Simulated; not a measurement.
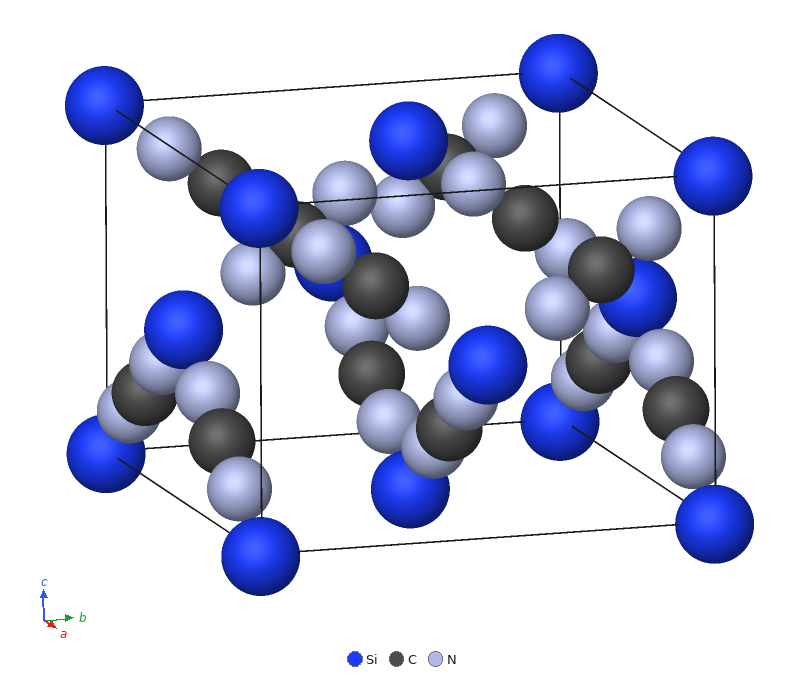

Spheres-only representation of a periodic structure, projected slightly off an axis. The parallelepiped is the conventional unit cell.

SiC₂N₄, space group Cm (No. 8), a = 8.61 Å, b = 8.26 Å, c = 6.15 Å, α = 90.00°, β = 90.88°, γ = 90.00°.

Method used: DFT PBE, scalar-relativistic, plane waves, PAW. It ran with 420 eV cutoff, k-points about 0.26 Å⁻¹ apart, Gaussian smearing of 0.02 eV, no spin polarisation.

**Is it conducting or gapped at this level?**

An insulator at this level, with a gap of 3.91 eV on the k-mesh (the true edges may lie between mesh points, so the gap can be somewhat smaller).

**Which way would the volume go on relaxing?**

The computed pressure is 68.1 GPa (compressed: it would expand). The stress isn't hydrostatic: its largest component is 71.4 GPa in size.

The cell started as a structure as deposited in the Crystallography Open Database. The cell was then strained or its atoms displaced on purpose. The program was used for an electronic-structure calculation on it.

At this level of theory the cell isn't at rest (compressed, at 68 GPa and force components up to 17.2 eV/Å), so its distances can differ from those at equilibrium, the more so the softer the solid.

Timing: the PBE single point behind this (14 atoms in its input) needed 5 s on 2 threads (processor not recorded). Command: `dft run input.yaml --threads 2 --pin off --max-ram 2662MiB --backend cpu --events-out ev --progress --plain --runs-dir out`. The program was a development build.
